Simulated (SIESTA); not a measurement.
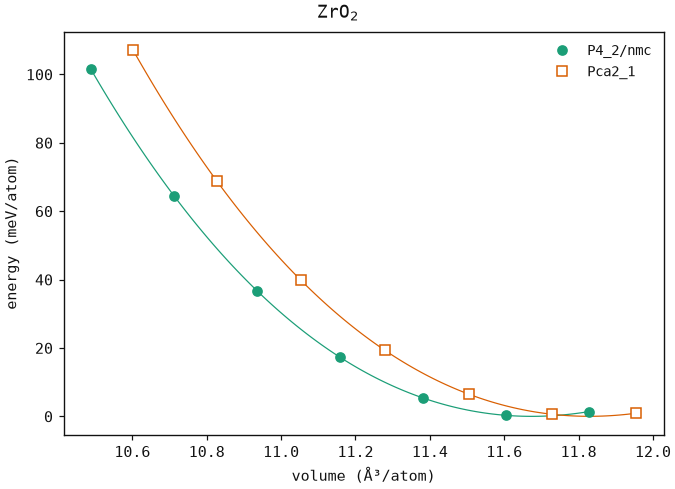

How it was computed, with SIESTA 5.4.2: DFT in numerical atomic orbitals with pseudopotentials, no spin polarisation; energies at scaled volumes of the given cell, shape and fractions fixed, counted from the fit's minimum, third-order Birch-Murnaghan fit. Level: PBE.

| setting | value |
| --- | --- |
| occupations | Fermi–Dirac |
| smearing width | 0.05 eV |
| potentials | PseudoDojo 0.4 standard, converted to PSML, two zetas on semicore shells |

Caption: Energy against volume, with one curve for each structure, for ZrO₂. Each energy curve has its own zero, so the curves don't rank the structures.

Settings that differ: P4_2/nmc: k mesh 7×7×5; Pca2_1: k mesh 5×5×5.

The fitted equilibrium volumes, smallest first, are P4_2/nmc 11.674, Pca2_1 11.829 Å³/atom. The fitted bulk moduli, smallest first, are Pca2_1 222.6, P4_2/nmc 225.2 GPa.

Caveats: mulliken charges of long orbitals; the atomic fractions, and in a volume scan the shape, are frozen while scaling, which makes layered, chain and framework solids too stiff.

Timing: of two timed runs behind this (PBE equation of state; inputs of 6 to 12 atoms), the shorter took 10 min of wall time and the longer 34 min, on one thread of Arm Neoverse V1 or Intel Xeon 6975P-C (Granite Rapids). The hosts were shared with other jobs, which can slow a run.
